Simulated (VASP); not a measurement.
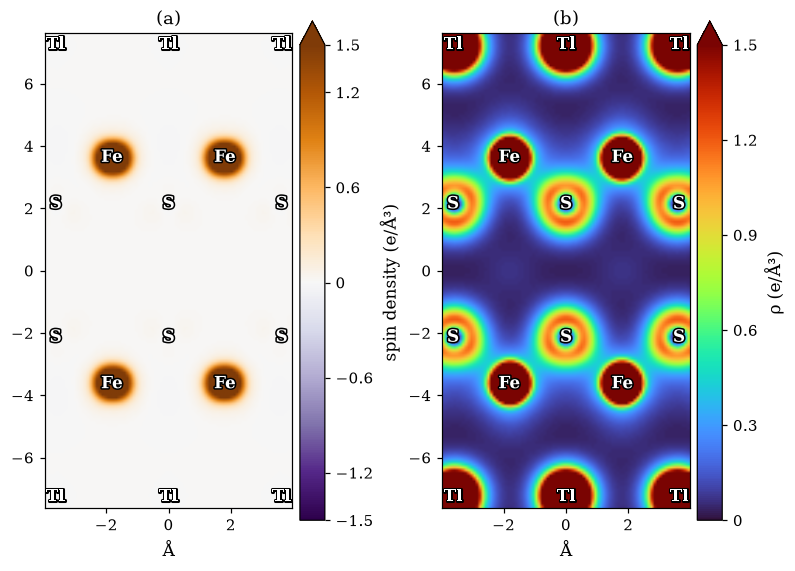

Figure. TlFe$_{2}$S$_{2}$. (a) spin density (up minus down); (b) valence electron density on the (100) plane of the conventional cell.

Space group I4/mmm; a cell that goes back to a database of computed crystals (as listed there, or changed since), not necessarily the ambient phase; spin-polarised.

Theory: Kohn-Sham DFT of a periodic cell, PBE, VASP PAW PBE potentials, recommended (VASP).

Interpret the plot.

The section cuts through Tl, Fe and S sites. Fe–S (2.35 Å): ρ at the midpoint is about 0.48 e/Å³, with its minimum of 0.43 e/Å³ about 1.0 Å from Fe. Between the atoms the lowest density in this plane is 0.03 e/Å³. The largest spin moments sit on Fe: +2.7 μB (×4) in one cell of 10 atoms, with smaller moments on S (up to +0.05 μB): parallel moments (a ferromagnetic arrangement) in this solution. The cell of the calculation (5 atoms) carries 5.7 μB of net spin moment.

The PBE single point behind this (5 atoms in its input) took 34 min on one MPI rank of AMD EPYC 9R45 (Zen 5). The command was `mpirun -np 1 vasp_std > vasp.out`. The host was shared with other jobs, which can slow a run.
